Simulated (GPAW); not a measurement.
Input of the run:

run.py:
```python
import numpy as np
from ase.dft.bandgap import bandgap
from ase.io import read, write
from ase.units import GPa
from gpaw import GPAW, PW
from gpaw.spinorbit import soc_eigenstates

atoms = read('SnS2.cif')

calc = GPAW(mode=PW(600),
            xc='MGGA_X_TASK+LDA_C_PW',
            kpts={'size': (6, 6, 3), 'gamma': True},
            occupations={'name': 'fermi-dirac', 'width': 0.05},
            nbands=24,
            convergence={'density': 1e-05, 'energy': 1e-05},
            maxiter=150,
            txt='gpaw.txt')
atoms.calc = calc
energy = atoms.get_potential_energy()
forces = atoms.get_forces()
stress = atoms.get_stress()
calc.write('gs.gpw')
write('result.traj', atoms)
print(f'Energy: {energy:.6f} eV')
print('Forces (eV/A):')
print(forces.round(4))
print('Stress (GPa):', (stress / GPa).round(3))
print('Fermi level:', round(calc.get_fermi_level(), 4), 'eV')
print(f'Gap: {bandgap(calc)[0]:.4f} eV, direct: {bandgap(calc, direct=True)[0]:.4f} eV')

path = atoms.cell.bandpath('GMKGALHA,LM,KH', npoints=60, eps=1e-4)
bs_calc = calc.fixed_density(kpts=path, symmetry='off', nbands=38,
                             convergence={'bands': 'CBM+6.0', 'eigenstates': 1e-6}, txt='bands.txt')
bs = bs_calc.band_structure()
bs.write('bs.json')
print(f'Gap on the path: {bandgap(bs_calc)[0]:.4f} eV')

soc = soc_eigenstates(bs_calc, theta=0, phi=0, ignore_xc_potential=True)
np.savetxt('soc_bands.dat', soc.eigenvalues(), fmt='%.4f')
mesh = soc_eigenstates('gs.gpw', theta=0, phi=0, ignore_xc_potential=True)
np.savetxt('soc_mesh.dat', mesh.eigenvalues(), fmt='%.4f')
print('Fermi level with spin-orbit coupling:', round(mesh.fermi_level, 4), 'eV')
```

SnS2.cif:
```cif
data_SnS2
_cell_length_a 3.63900000
_cell_length_b 3.63900000
_cell_length_c 5.86800000
_cell_angle_alpha 90.00000000
_cell_angle_beta 90.00000000
_cell_angle_gamma 120.00000000
_space_group_name_H-M_alt 'P-3m1'
_space_group_name_Hall '-P 3 2"'
_space_group_IT_number 164
loop_
_space_group_symop_operation_xyz
'x,y,z'
'-x,-y,-z'
'-y,x-y,z'
'y,-x+y,-z'
'-x+y,-x,z'
'x-y,x,-z'
'y,x,-z'
'-y,-x,z'
'x-y,-y,-z'
'-x+y,y,z'
'-x,-x+y,-z'
'x,x-y,z'
loop_
_atom_site_label
_atom_site_type_symbol
_atom_site_symmetry_multiplicity
_atom_site_Wyckoff_symbol
_atom_site_fract_x
_atom_site_fract_y
_atom_site_fract_z
_atom_site_occupancy
Sn1 Sn 1 a 0.0000000000 0.0000000000 0.0000000000 1
S1 S 2 d 0.6666666667 0.3333333333 0.7500000000 1
```

System: CdI2-type SnS₂, space group P-3m1 (No. 164), 3 atoms in the cell.

Level of theory: TASK, GPAW PAW data sets (gpaw-data 1.2.1), spin-orbit coupling, no magnetisation, 6×6×3 k mesh, 600 eV cutoff; code GPAW.

What will the band structure look like? The path is Γ–M–K–Γ–A–L–H–A|L–M|K–H.

A semiconductor. The gap along this path is 2.19 eV and indirect, from the valence-band top at Γ to the conduction-band bottom between L and M; the smallest direct gap is 2.74 eV, between L and M. At L the lowest conduction band lies only 0.04 eV higher. The top valence band spans 1.4 eV and the lowest conduction band 1.9 eV. The direct gaps are 3.20 eV at Γ, 2.94 eV at L and 4.24 eV at K.

Spin-orbit coupling was added after a scalar SCF, so levels and gaps hold it while energy, forces, pressure and moments don't. This program's spin-orbit splittings come out too wide for heavy elements. The PAW data sets were made with another functional. The cell is at 8 GPa in this functional.

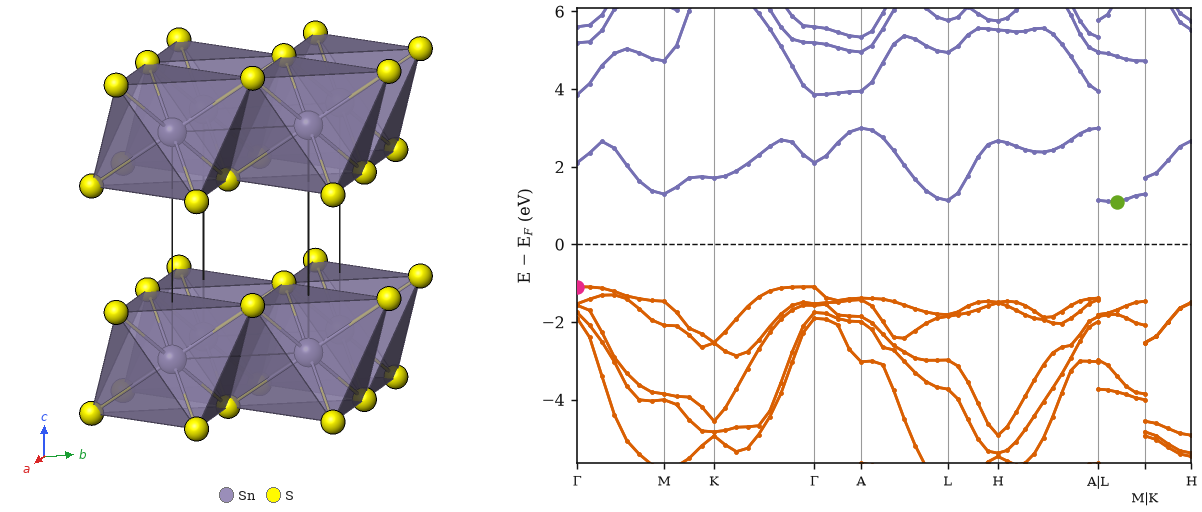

Band structure, beside the structure. Energies are counted from the Fermi level.

Cost: the TASK band structure behind this (3 atoms in its input) took 3.2 min of wall time on one thread of Arm Neoverse V2. The host was shared, so the time is rough.
